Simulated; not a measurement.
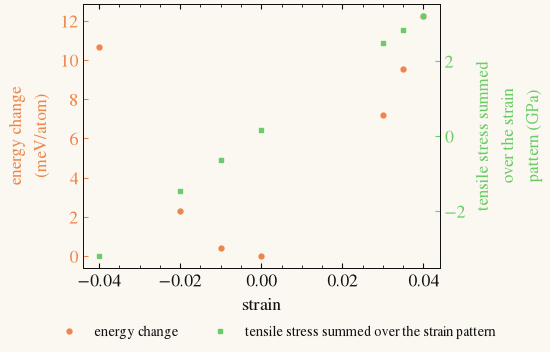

The plot gives the computed energy change and tensile stress summed over the strain pattern against strain for GaSb, space group F-43m (No. 216).

Structure:
```yaml
crystal:
  lattice:
    - [0.00000, 3.05900, 3.05900]
    - [3.05900, 0.00000, 3.05900]
    - [3.05900, 3.05900, 0.00000]
  atoms:
    - { symbol: Ga, position: [0.00000, 0.00000, 0.00000] }
    - { symbol: Sb, position: [0.75000, 0.75000, 0.75000] }
```

How it was computed, with an electronic-structure code: homogeneous strain of a crystal along one Voigt pattern with engineering shear, fractional coordinates fixed, by plane-wave density functional theory with PAW datasets, free energies less that of the undisturbed cell; scalar-relativistic. Level: PBEsol, no spin polarisation.

- wave cutoff: 420 eV
- k mesh: 14×14×14
- occupations: Gaussian
- smearing width: 0.15 eV
- k shift: (0, 0, 0) (mesh steps)
- start: as given
- strain pattern: (0, 1, 0, 0, 0, 0) (xx yy zz yz xz xy with engineering shear)

The points at strain −0.030, 0.010 and 0.020 are left out of the plot. What values does the calculation give there?

| strain | energy change (meV/atom) | tensile stress summed over the strain pattern (GPa) |
| --- | --- | --- |
| −0.030 | 5.71 | −2.329 |
| 0.010 | 1.01 | 0.959 |
| 0.020 | 3.41 | 1.728 |

Limits of the calculation: reference crystal is not relaxed.

Time and hardware: 10 of the runs behind this (PBEsol single point; inputs of 2 atoms) took 5.6 to 40 s of wall time each (median 16 s), on one thread of Intel Xeon 6975P-C (Granite Rapids) or Intel Xeon at 2.7 GHz. Launch command: `dft run input.yaml --threads 1 --pin off --max-ram 2560MiB --backend cpu --events-out ev --progress --plain --runs-dir out`. The hosts were shared, and the program was a development build.
